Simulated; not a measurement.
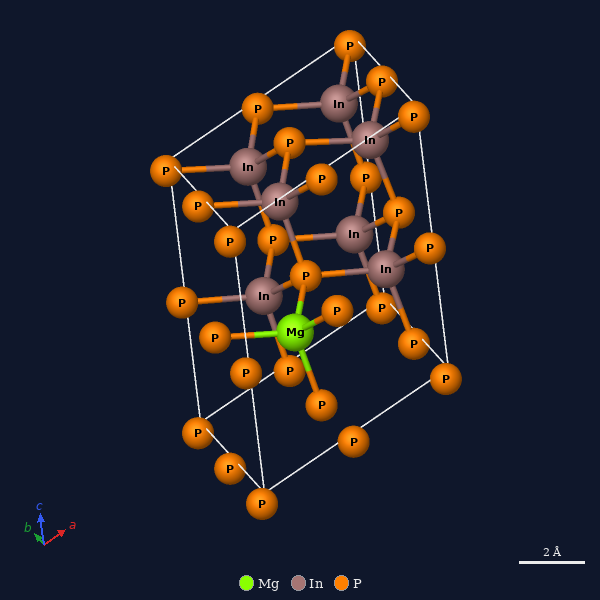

This ball-and-stick model is shown slightly off an axis. The supercell is outlined; an atom on or near a face, edge or corner is repeated at each equivalent position. The host is InP, in a cell of 16 sites, and the cell is neutral.

Name the defect and give its surroundings.

Magnesium on an indium site (a substitutional impurity). It is bonded to four P in a tetrahedral arrangement at about 2.5 Å.

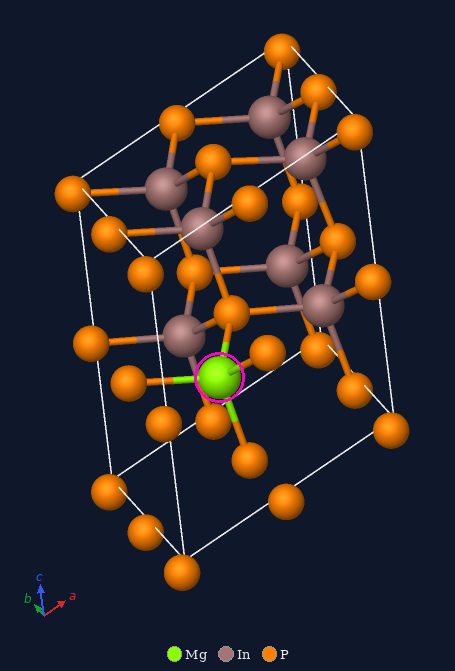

The same cell with a ring at the defect's site.

The atoms were relaxed in the host's cell with DFT PBE, scalar-relativistic, plane waves, PAW.

The PBE relaxation behind this (16 atoms in its input) took 6.5 min of wall time on 4 threads of Intel Xeon at 2.7 GHz, with a peak memory of 1.6 GiB. The machine was shared with other jobs. The program was a development build.
